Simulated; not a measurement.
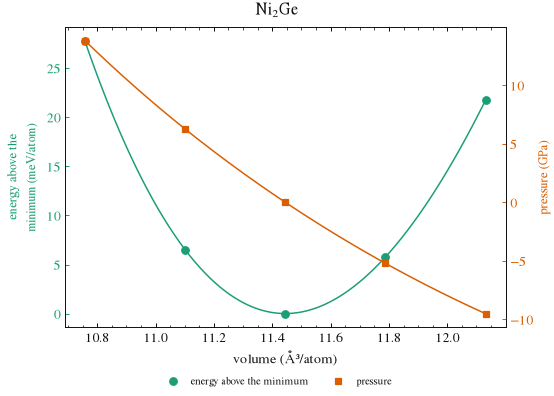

Calculation: third-order Birch-Murnaghan fit to density functional energies at scaled volumes of the given relaxed cell, shape and atoms relaxed at each volume; energies count from the fitted minimum; plane waves with PAW datasets, Γ-centred k mesh. Level: PBEsol, no spin polarisation.

- wave cutoff: 420 eV
- k mesh: 8×10×6
- occupations: Gaussian
- smearing width: 0.1 eV

Cell as given: a = 5.049 Å, b = 3.788 Å, c = 7.181 Å, α = 90.00°, β = 90.00°, γ = 90.00°; 12 atoms.

Figure. Energy above the minimum and pressure against volume for Ni₂Ge, space group Pnma (No. 62).

A third-order Birch–Murnaghan fit gives V0 = 11.44 Å³/atom, B0 = 190 GPa and B′ = 5.1. The energy above the minimum is 27.8 meV/atom at volume 10.758 Å³/atom and 21.7 meV/atom at 12.131 Å³/atom; the lowest computed point is at volume 11.445 Å³/atom (0.0 meV/atom), and no other minimum shows. The pressure falls from 13.82 GPa at volume 10.758 Å³/atom to −9.51 GPa at 12.131 Å³/atom, and changes sign near 11.45 Å³/atom. The solid is metallic at every point.

Caveats: no spin polarisation, a magnetic state may lie lower.

Wall times with 12 atoms in the input, where recorded: PBEsol cell relaxation, 1.8 min; PBEsol fixed-volume relaxation (4 runs), 91 s to 1.8 min each. They ran on 2 threads of AMD EPYC 9R45 (Zen 5). The times give a sense of scale, and aren't a controlled comparison. The hosts were shared, and the program was a development build.
